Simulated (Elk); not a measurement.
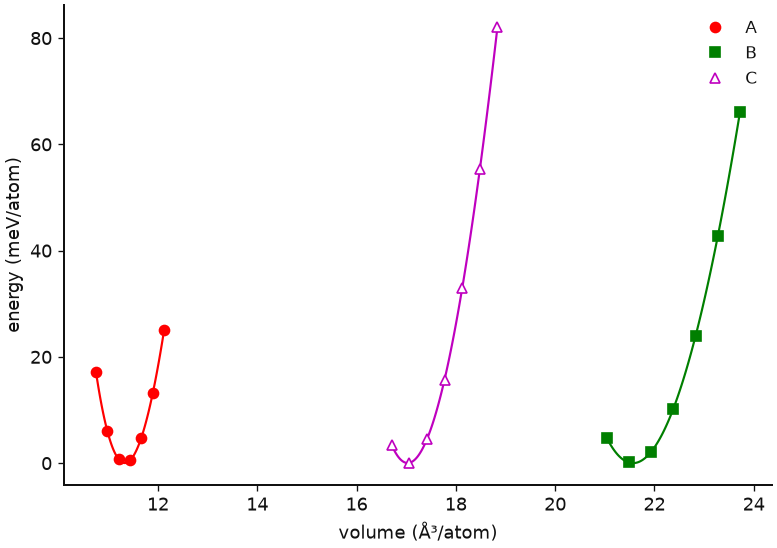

Plotted: energy against volume, with one curve for each element, for Au, Cu and Hf (all in space group P6_3/mmc (No. 194)). The labels are replaced by letters.

Calculation (Elk 11.2.3 (patched build)): all-electron LAPW DFT, no spin polarisation; energies at scaled volumes of the given cell, shape and fractions fixed, counted from the fit's minimum, third-order Birch-Murnaghan fit. Level: PBEsol.

| setting | value |
| --- | --- |
| occupations | Fermi–Dirac |
| smearing width | 0.05 eV |
| potentials | APW+lo converged |

**Which letter stands for which compound?**

A: Cu; B: Hf; C: Au.

Limits of the calculation: spin-orbit coupling left out, heavy elements (Au); the atomic fractions, and in a volume scan the shape, are frozen while scaling, which makes layered, chain and framework solids too stiff.

Cost: 3 timed runs behind this (PBEsol single point; inputs of 2 atoms) took 11 to 19 min of wall time each, on 2 threads of Arm Neoverse V1 or Arm Neoverse V2. Launch command: `OMP_NUM_THREADS=2 elk`. The hosts were shared with other jobs.
